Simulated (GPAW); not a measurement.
The calculation's input:

```
from ase import Atoms
from ase.dft.bandgap import bandgap
from ase.io import write
from ase.units import Bohr, GPa
from gpaw import GPAW, PW, setup_paths
from gpaw.elf import elf_from_dft_calculation

setup_paths.insert(0, '.')

atoms = Atoms(['Cd', 'Cd', 'Se', 'S'],
              cell=[[4.2976524075, 0.0, 0.0],
                    [-2.1488262038, 3.7218761616, 0.0],
                    [0.0, 0.0, 7.0078730001]],
              scaled_positions=[[0.3333333333, 0.6666666667, 0.009644],
                                [0.0, 0.0, 0.490227],
                                [0.3333333333, 0.6666666667, 0.625746],
                                [0.0, 0.0, 0.122382]],
              pbc=True)

calc = GPAW(mode=PW(600),
            xc='PBEsol',
            kpts={'size': (7, 7, 4), 'gamma': True},
            occupations={'name': 'fermi-dirac', 'width': 0.05},
            nbands=31,
            convergence={'density': 1e-05, 'energy': 1e-05},
            maxiter=150,
            txt='gpaw.txt')
atoms.calc = calc
energy = atoms.get_potential_energy()
forces = atoms.get_forces()
stress = atoms.get_stress()
calc.write('gs.gpw')
write('result.traj', atoms)
print(f'Energy: {energy:.6f} eV')
print('Forces (eV/A):')
print(forces.round(4))
print('Stress (GPa):', (stress / GPa).round(3))
print('Fermi level:', round(calc.get_fermi_level(), 4), 'eV')
print(f'Gap: {bandgap(calc)[0]:.4f} eV, direct: {bandgap(calc, direct=True)[0]:.4f} eV')

# fields on the real-space grid
write('density.cube', atoms, data=calc.get_pseudo_density() * Bohr**3)
write('potential.cube', atoms, data=calc.get_electrostatic_potential())
write('elf.cube', atoms, data=elf_from_dft_calculation(calc).data)
```

Run with:

```sh
gpaw-setup -f PBEsol Cd S Se
OMP_NUM_THREADS=1 python run.py
```

Below, planes, directions and counts refer to the conventional cell (a = 4.30 Å, b = 4.30 Å, c = 7.01 Å, α = 90.00°, β = 90.00°, γ = 120.00°).

Space group P3m1; a structure from a database of computed crystals, not necessarily the ambient phase; computed pressure about −3 GPa in this cell.

These are results of Kohn-Sham DFT of a periodic cell, PBEsol, PAW data sets made by gpaw-setup for the functional (GPAW), not measurements.

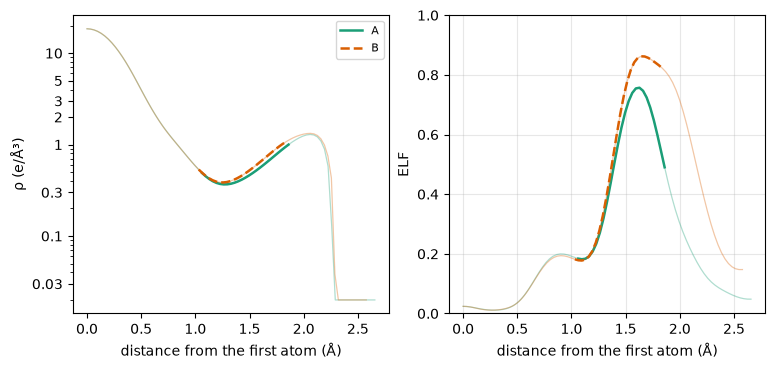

Cd₂SeS. Valence electron density and electron localisation function along straight lines between neighbouring atoms. Thin, pale parts lie inside the atomic spheres.

In a PAW calculation such maps are meaningful between the atoms, not at the nuclei.

Which curve belongs to which contact (Cd–S and Cd–Se)? The first atom named is at distance zero.

Answer. Curve A: Cd–Se (2.66 Å): the density is about 0.37 e/Å³ at the midpoint; the ELF is about 0.35 at the midpoint. Curve B: Cd–S (2.58 Å): ρ at the midpoint is about 0.39 e/Å³; the ELF peaks at about 0.85 in the valence shell of S, 0.9 Å from its nucleus, and drops to about 0.20 between the two atoms.

The PBEsol single point behind this (4 atoms in its input) took 51 s on one thread of Arm Neoverse V2. The host was shared with other jobs.
